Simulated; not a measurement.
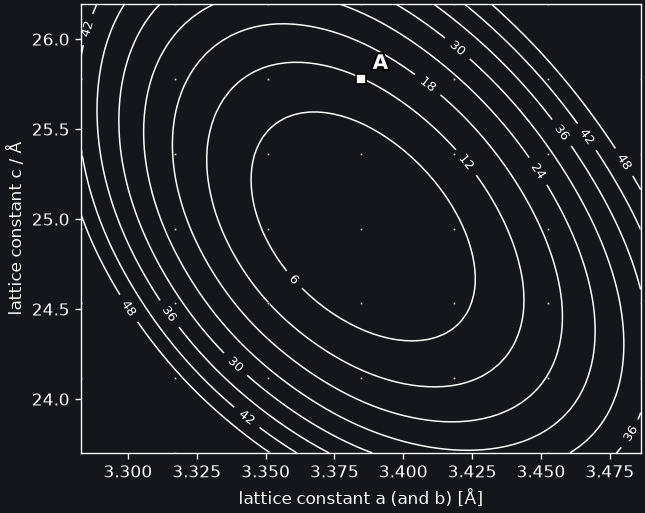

Hf3N4 (R-3m, No. 166; 7 atoms in the cell). The energy is mapped over the lattice constants a and c of the conventional cell. The first coordinate is: lattice constant a (and b); the second: lattice constant c. Nothing is relaxed (fractional coordinates fixed). Grid: 7 × 7 points. Points are written as (first, second). Energies: meV/atom, counted from the lowest grid point. All numbers below come from DFT PBEsol, scalar-relativistic, plane waves, PAW. Settings: cutoff 520 eV, k-mesh 9×9×9, gaussian smearing 0.05 eV, no spin polarisation.

Drawn: contour lines labelled in meV/atom (none above 48), dots at the grid points, the point A. Between grid points the surface is interpolated.

> Is A at rest? If not, where is it pushed?

A, at (3.385 Å, 25.78 Å), is not a stationary point. The computed force is 190 meV/atom for each Å towards smaller values of lattice constant a (and b) and 28 meV/atom for each Å towards smaller values of lattice constant c.

PAW datasets: the set soft_1.

Time and hardware: the run behind this (7 atoms in its input) took 33 min of wall time on 2 threads of Arm Neoverse N1. Command: `dft run input.yaml --threads 2 --pin off --max-ram 4096MiB --backend cpu --events-out ev --progress --plain --runs-dir out`. The host was shared, so the time is rough. The program was a development build.
